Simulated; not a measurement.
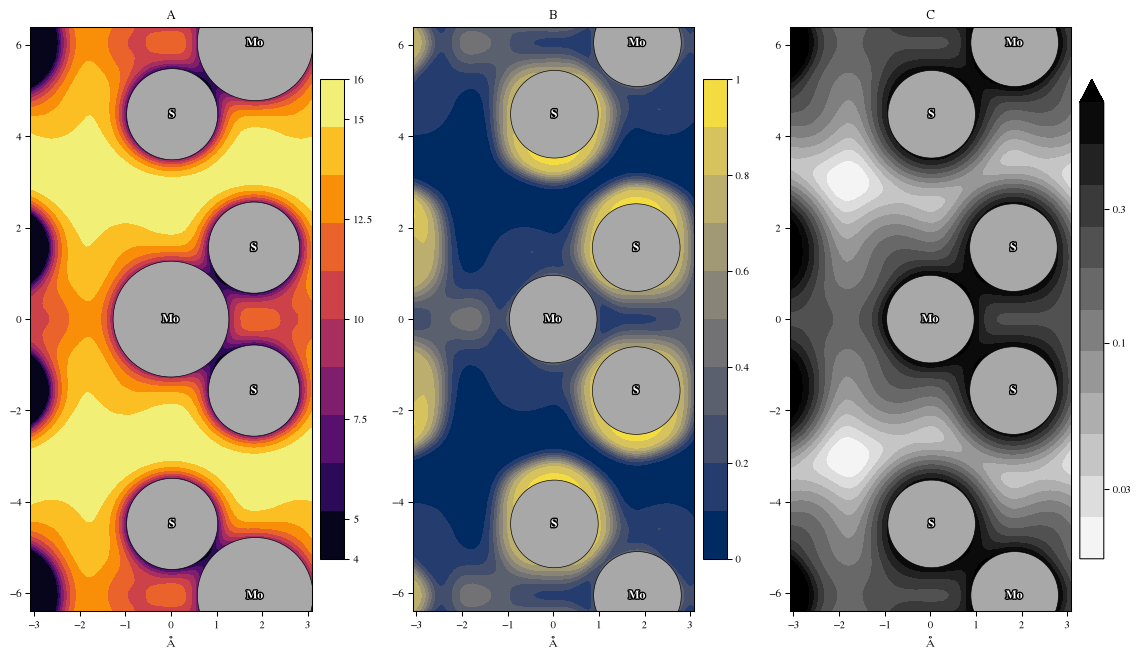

MoS₂: 3 fields on the (100) plane of the conventional cell, with unlabelled colour scales. Grey discs cover the atomic cores.

Space group C2/c; a cell that goes back to a database of computed crystals (as listed there, or changed since), not necessarily the ambient phase; computed without spin polarisation.

Theory: DFT PBE+D3(BJ), scalar-relativistic, plane waves, PAW.

### Match the panels to the quantities (electron localisation function, electrostatic potential energy of an electron and valence pseudo-density).

Panel A: electrostatic potential energy of an electron (low next to the atoms, rising into the space between them). Panel B: electron localisation function. Panel C: valence pseudo-density. From the grid: Mo–S (2.40 Å): ρ at the midpoint is about 0.61 e/Å³; the ELF peaks at about 0.85 in the valence shell of S, 0.8 Å from its nucleus, and is about 0.45 at the midpoint.

A run of the PBE+D3(BJ) relaxation behind this (6 atoms in its input) took 2.9 min of wall time on one thread of Intel Xeon Platinum 8488C (Sapphire Rapids), with a peak memory of 0.95 GiB. The host was shared with other jobs. The program was a development build.
